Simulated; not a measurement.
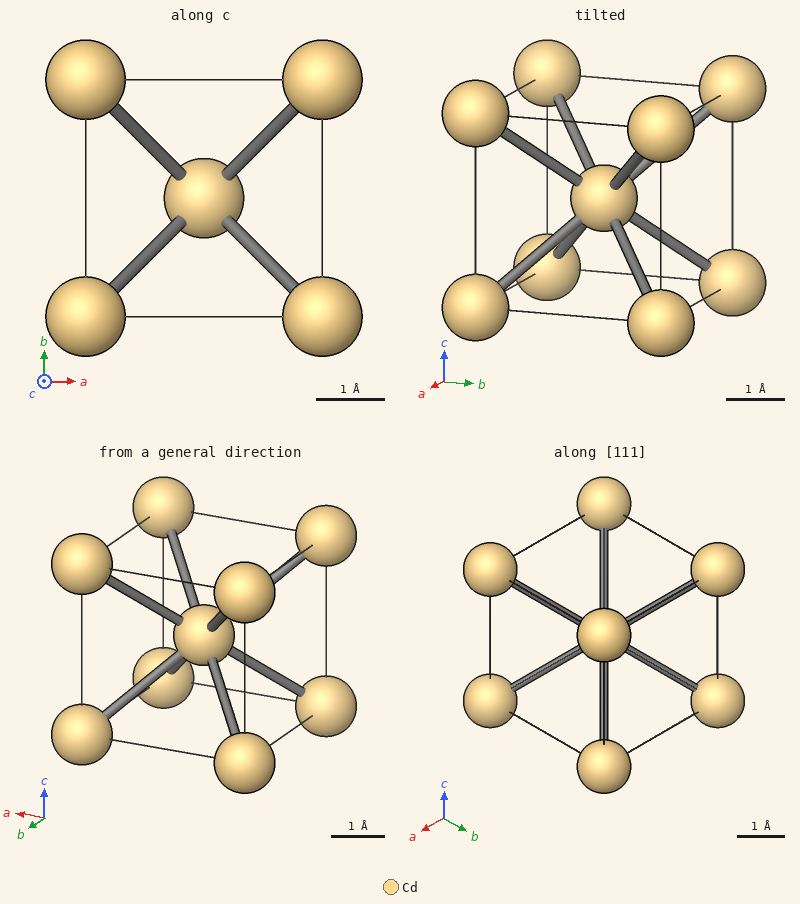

Ball-and-stick representation of a periodic structure, projected along the c axis, slightly off an axis, from a general direction and along [111]. The parallelepiped is the conventional unit cell.

Give the number of atoms in the outlined cell.

2 (cadmium), counting shared atoms by their share.

Which Bravais lattice does it have?

Body-centred cubic.

What space-group symmetry does the structure have?

Im-3m (No. 229), with Cd on 2a.

Give the prototype.

Body-centred cubic (W type).

What is the coordination of Cd?

Each Cd has eight Cd in a cubic arrangement at about 3.0 Å.

What kind of network do the bonds form?

The bonds build a three-dimensional framework.

Provenance: a structure listed in the Materials Project, with elements exchanged, so it need not be a known form of the compound. The geometry comes from a coarse first relaxation with the program, DFT PBEsol, scalar-relativistic, plane waves, PAW.

The PBEsol cell relaxation behind this took 7.4 s of wall time on one thread of Intel Xeon Platinum 8259CL (Skylake/Cascade Lake), with a peak memory of 0.34 GiB. The host was shared, so the time is rough. The program was a development build.
